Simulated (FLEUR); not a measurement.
**BeS: 5 runs along one coordinate**

System: BeS (F-43m, 2 atoms in the cell).
Method: Kohn-Sham DFT of a periodic cell, LDA, all-electron, no spin polarisation (FLEUR MaX-R8.1 (later development tree)).

The 5 runs differ only in the geometry, by an even scaling of the cell at fixed fractional positions. The structure derives from an entry of the Crystallography Open Database.

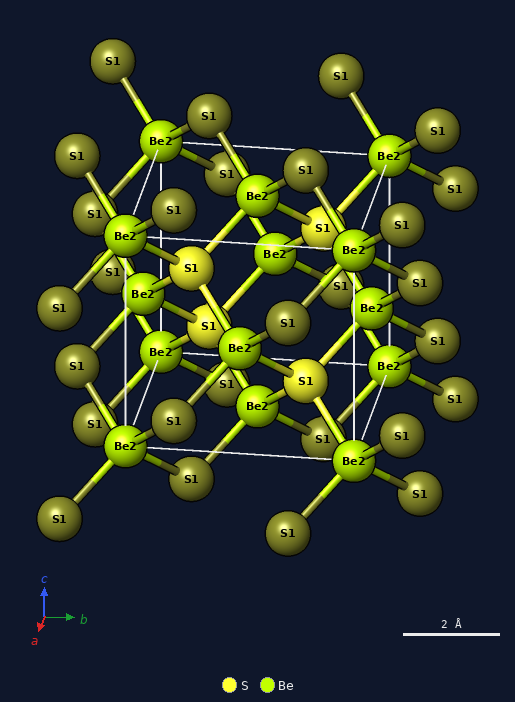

Figure 1. The structure of run 3 (ball-and-stick view of the cell 4 times as large as that of the calculation, set on its symmetry axes, seen at an oblique angle; neighbours outside the cell are drawn fainter; atoms are numbered from 1 in the order of the input). An atom can appear more than once, as a periodic image.

**Input of run 3**
```
<?xml version="1.0" encoding="UTF-8" standalone="no"?>
<fleurInput fleurInputVersion="0.39">
   <comment>
      BeS                                                                                                 
   </comment>
   <calculationSetup>
      <cutoffs Kmax="5.13" Gmax="15.9" GmaxXC="15.9" numbands="0"/>
      <scfLoop itmax="60" minDistance="0.00001" maxIterBroyd="15" imix="Anderson" alpha="0.05" precondParam="0.0" spinf="2.0" sdNocoIR="T"/>
      <coreElectrons ctail="T" frcor="F" kcrel="0" coretail_lmax="0"/>
      <xcFunctional name="vwn" relativisticCorrections="F"/>
      <magnetism jspins="1"/>
      <soc l_soc="F" theta="0.0" phi="0.0" spav="F"/>
      <expertModes spex="0" secvar="F"/>
      <geometryOptimization l_f="F" forcealpha="1.0" forcemix="BFGS" epsdisp="0.00001" epsforce="0.00001"/>
      <ldaU l_linMix="F" mixParam="0.05" spinf="1.0"/>
   </calculationSetup>
   <cell>
      <bzIntegration valenceElectrons="10.0" mode="hist" fermiSmearingEnergy="0.00183747">
         <kPointListSelection listName="default-1"/>
         <!-- k-points included here -->
         <xi:include xmlns:xi="http://www.w3.org/2001/XInclude" href="kpts.xml"> </xi:include>
      </bzIntegration>
      <!-- symmetry operations included here -->
      <xi:include xmlns:xi="http://www.w3.org/2001/XInclude" href="sym.xml"> </xi:include>
      <bulkLattice scale="1.0000000000">
         <bravaisMatrix>
            <row-1>    0.0000000000000000     4.5825858521549998     4.5825858521549998</row-1>
            <row-2>    4.5825858521549998     0.0000000000000000     4.5825858521549998</row-2>
            <row-3>    4.5825858521549998     4.5825858521549998     0.0000000000000000</row-3>
         </bravaisMatrix>
      </bulkLattice>
   </cell>
   <atomSpecies>
      <species name="Sulfur (S)" element="S" atomicNumber="16">
         <mtSphere radius="1.91" gridPoints="651" logIncrement="0.018"/>
         <atomicCutoffs lmax="8" lnonsphr="8"/>
         <electronConfig flipSpins="F">
            <coreConfig>(1s1/2) (2s1/2) (2p1/2) (2p3/2)</coreConfig>
            <valenceConfig>(3s1/2) (3p1/2) (3p3/2)</valenceConfig>
            <stateOccupation state="(3p1/2)" spinUp="0.666667" spinDown="0.666667"/>
            <stateOccupation state="(3p3/2)" spinUp="1.333333" spinDown="1.333333"/>
         </electronConfig>
         <energyParameters s="3" p="3" d="3" f="4"/>
         <lo type="SCLO" l="0" n="3" eDeriv="2"/>
         <lo type="SCLO" l="1" n="3" eDeriv="2"/>
         <lo type="SCLO" l="2" n="3" eDeriv="2"/>
         <lo type="SCLO" l="3" n="4" eDeriv="2"/>
      </species>
      <species name="Beryllium (Be)" element="Be" atomicNumber="4">
         <mtSphere radius="1.65" gridPoints="565" logIncrement="0.018"/>
         <atomicCutoffs lmax="8" lnonsphr="8"/>
         <electronConfig flipSpins="F">
            <coreConfig></coreConfig>
            <valenceConfig>(1s1/2) (2s1/2)</valenceConfig>
         </electronConfig>
         <energyParameters s="2" p="2" d="3" f="4"/>
         <lo type="SCLO" l="0" n="1" eDeriv="0"/>
         <lo type="SCLO" l="1" n="2" eDeriv="2"/>
         <lo type="SCLO" l="2" n="3" eDeriv="2"/>
      </species>
   </atomSpecies>
   <atomGroups>
      <atomGroup species="Sulfur (S)">
         <relPos label="                   1">-1.000/4.000 -1.000/4.000 -1.000/4.000</relPos>
         <force calculate="T" relaxXYZ="TTT"/>
      </atomGroup>
      <atomGroup species="Beryllium (Be)">
         <relPos label="                   2">.0000000000 .0000000000 .0000000000</relPos>
         <force calculate="T" relaxXYZ="TTT"/>
      </atomGroup>
   </atomGroups>
   <output dos="F" band="F" slice="F">
      <checks vchk="F" cdinf="F"/>
      <bandDOS minEnergy="-.5*Htr" maxEnergy="0.5*Htr" sigma="0.015" storeEVData="T"/>
      <vacuumDOS vacdos="F" integ="F" star="F" nstars="0" locx1="0.0" locy1="0.0" locx2="0.0" locy2="0.0" nstm="0" tworkf="0.0"/>
      <unfoldingBand unfoldBand="F" supercellX="1" supercellY="1" supercellZ="1"/>
      <plotting iplot="0" polar="F">
         <plot TwoD="T" vec1="  1.0  0.0  0.0" vec2="  0.0  1.0  0.0" vec3="  0.0  0.0  1.0" zero="  0.0  0.0  0.0" file="plot"/>
      </plotting>
      <chargeDensitySlicing numkpt="0" minEigenval="0.0" maxEigenval="0.0" nnne="0" pallst="F"/>
      <specialOutput eonly="F"/>
      <moessbauerParams electricFieldGradient="T" isomerShift="T" coreHyperfine="T" valenceHyperfine="T"/>
      <magneticCircularDichroism mcd="F" energyLo="-10.0" energyUp="0.0"/>
   </output>
  <!-- We include the file relax.xml here to enable relaxations (see documentation) -->
  <xi:include xmlns:xi="http://www.w3.org/2001/XInclude" href="relax.xml"> <xi:fallback/> </xi:include>
</fleurInput>
```

Command:
```bash
inpgen -f crystal.txt -profile fastHighL; fleur_MPI
```

Lattice vectors (Å) and fractional positions of run 3:
```
   0.000000    2.425000    2.425000
   2.425000    0.000000    2.425000
   2.425000    2.425000    0.000000
S   0.750000  0.750000  0.750000
Be  0.000000  0.000000  0.000000
```

Run 4 has the same physical settings and fractional positions; its lattice vectors (Å) are:
```
   0.000000    2.456912    2.456912
   2.456912    0.000000    2.456912
   2.456912    2.456912    0.000000
```

**Results, with one run withheld**

| run | volume per atom (Å³) | free energy per atom, from the lowest run given (meV) | gap on the mesh (eV) |
| --- | --- | --- | --- |
| 1 | 13.405 | 3.18 | 2.86 |
| 2 | 13.690 | 0.00 | 2.91 |
| 3 | 14.261 | 4.93 | 3.00 |
| 4 | 14.831 | ? | ? |
| 5 | 15.116 | 35.58 | 3.11 |

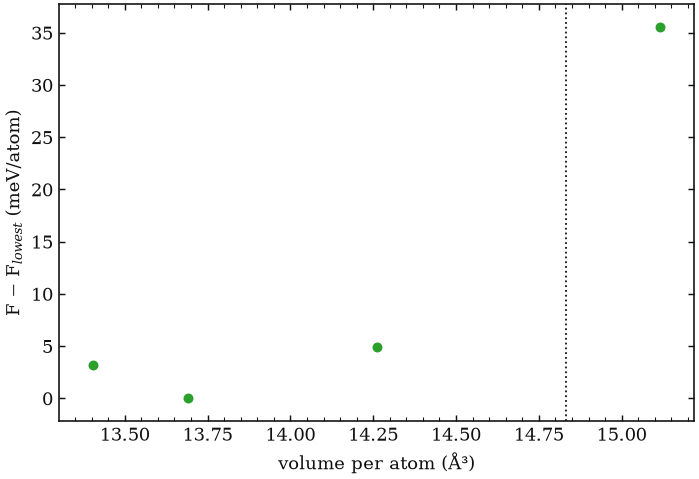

Figure 2. Free energy per atom of the runs given; the dotted line marks run 4.

Estimate the energy of run 4 from the others.

A quadratic polynomial in V^(−2/3) (the Birch–Murnaghan form), fitted to the 4 runs given, misses them by at most 0.02 meV per atom. With x = V^(−2/3) − 0.17139 Å⁻², it reads F = 2.0396 − 1717.3 x + 3.2904e+05 x² (meV per atom). At run 4 it gives 22.68 meV per atom, and the run itself gives 22.65. The fit has its minimum at 13.778 Å³ per atom, where V d²F/dV² gives 103 GPa: the bulk modulus at this level, since symmetry fixes the shape and the positions. The gap on the mesh goes, without turning, from 2.86 eV in run 1 to 3.11 eV in run 5; run 4 has 3.07 eV. These are gaps of this functional on this mesh, which can miss the band edges; they aren't the measured gap.

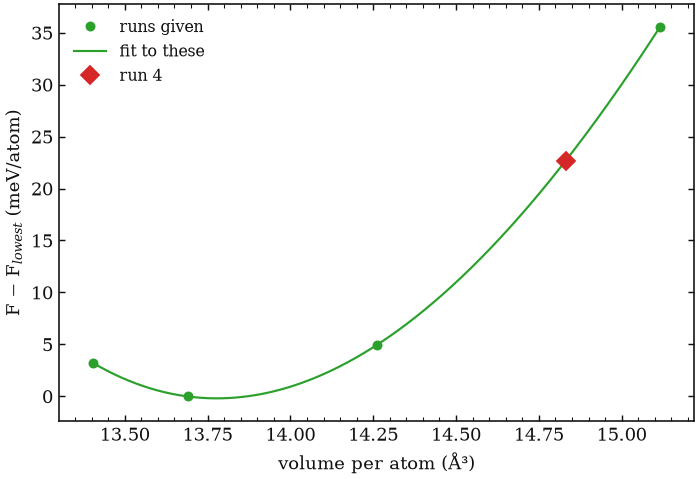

Figure 3. The fit and the withheld run.

**End of the output (run 4)**
```
[...]

 Iteration:     6   Distance:       0.07841470 me/bohr^3
Nuclear radius smaller than smallest radial mesh point for atom type 2 -- skipping its core isomer shift
Nuclear radius smaller than smallest radial mesh point for atom type 2 -- skipping its isomer shift

 Iteration:     7   Distance:       0.07105058 me/bohr^3
Nuclear radius smaller than smallest radial mesh point for atom type 2 -- skipping its core isomer shift
Nuclear radius smaller than smallest radial mesh point for atom type 2 -- skipping its isomer shift

 Iteration:     8   Distance:       0.00852226 me/bohr^3
Nuclear radius smaller than smallest radial mesh point for atom type 2 -- skipping its core isomer shift
Nuclear radius smaller than smallest radial mesh point for atom type 2 -- skipping its isomer shift

 Iteration:     9   Distance:       0.00537340 me/bohr^3
Nuclear radius smaller than smallest radial mesh point for atom type 2 -- skipping its core isomer shift
Nuclear radius smaller than smallest radial mesh point for atom type 2 -- skipping its isomer shift

 Iteration:    10   Distance:       0.00099778 me/bohr^3
Nuclear radius smaller than smallest radial mesh point for atom type 2 -- skipping its core isomer shift
Nuclear radius smaller than smallest radial mesh point for atom type 2 -- skipping its isomer shift

 Iteration:    11   Distance:       0.00007835 me/bohr^3
Nuclear radius smaller than smallest radial mesh point for atom type 2 -- skipping its core isomer shift
Nuclear radius smaller than smallest radial mesh point for atom type 2 -- skipping its isomer shift

 Iteration:    12   Distance:       0.00004875 me/bohr^3
Nuclear radius smaller than smallest radial mesh point for atom type 2 -- skipping its core isomer shift
Nuclear radius smaller than smallest radial mesh point for atom type 2 -- skipping its isomer shift

 Iteration:    13   Distance:       0.00000087 me/bohr^3

 ********************************************************************
 Run finished successfully
 Stop message:
   all done
 ********************************************************************
```

Time and hardware: 5 timed runs behind this (LDA equation of state; inputs of 2 atoms) took 91 s to 2 min of wall time each (median 1.8 min), on one thread of Arm Neoverse N1. The hosts were shared with other jobs.
